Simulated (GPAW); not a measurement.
System: Ge, space group P4_32_12, 12 atoms in the cell.

```xyz
12
Lattice="5.9300 0.0000 0.0000 0.0000 5.9300 0.0000 0.0000 0.0000 6.9800" Properties=species:S:1:pos:R:3 pbc="T T T"
Ge    2.2237    0.9885    5.2350
Ge    1.9765    5.1887    3.4900
Ge    3.7062    4.9415    1.7450
Ge    3.9535    0.7412    0.0000
Ge    5.1887    1.9765    3.4900
Ge    4.9415    3.7062    5.2350
Ge    0.7412    3.9535    0.0000
Ge    0.9885    2.2237    1.7450
Ge    3.4097    2.5202    1.7450
Ge    5.4852    5.4852    3.4900
Ge    2.5202    3.4097    5.2350
Ge    0.4447    0.4447    0.0000
```

Method: PBEsol, PAW data sets generated in the run's folder for this functional, spin-orbit coupling, no magnetisation, 5×5×4 k mesh, 600 eV cutoff, Fermi-Dirac smearing of 0.05 eV (GPAW 26.7.0).

What will the band structure look like? The path is Γ–X–M–Γ–Z–R–A–Z|X–R|M–A.

A semiconductor. The gap along this path is 0.45 eV and direct: both edges lie between M and Γ. At M the top valence band lies only 0.05 eV lower. The top valence band spans 1.1 eV and the lowest conduction band 1.5 eV. The direct gaps are 1.19 eV at R, 1.52 eV at Γ and 1.47 eV at Z.

Spin-orbit coupling was added after a scalar SCF, so levels and gaps hold it while energy, forces, pressure and moments don't. This program's spin-orbit splittings come out too wide for heavy elements. LDA, GGA and most meta-GGA functionals understate gaps. This isn't the form of Ge at room conditions, which is diamond.

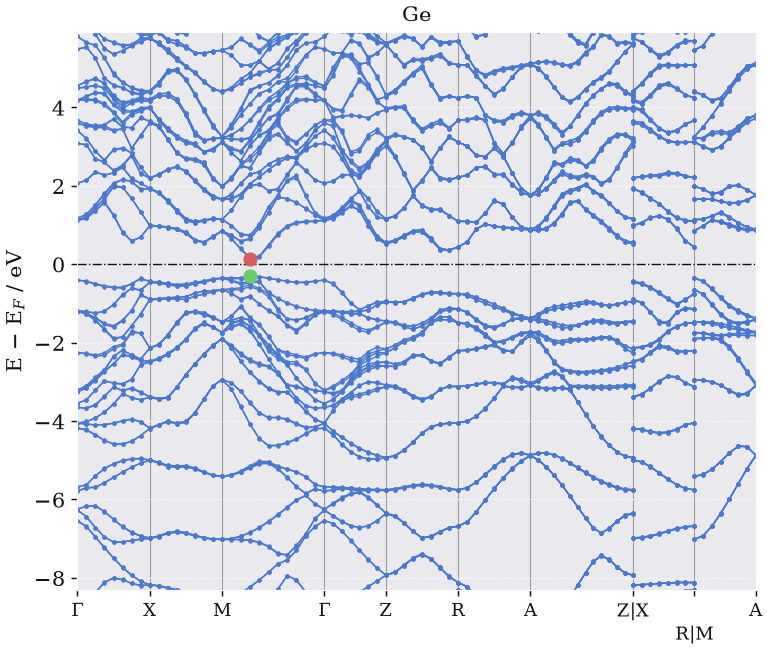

Band structure. Energies are counted from the Fermi level.

Time and hardware: the PBEsol band structure behind this (12 atoms in its input) took 12 min on one thread of Arm Neoverse V2. The host was shared with other jobs, which can slow a run.
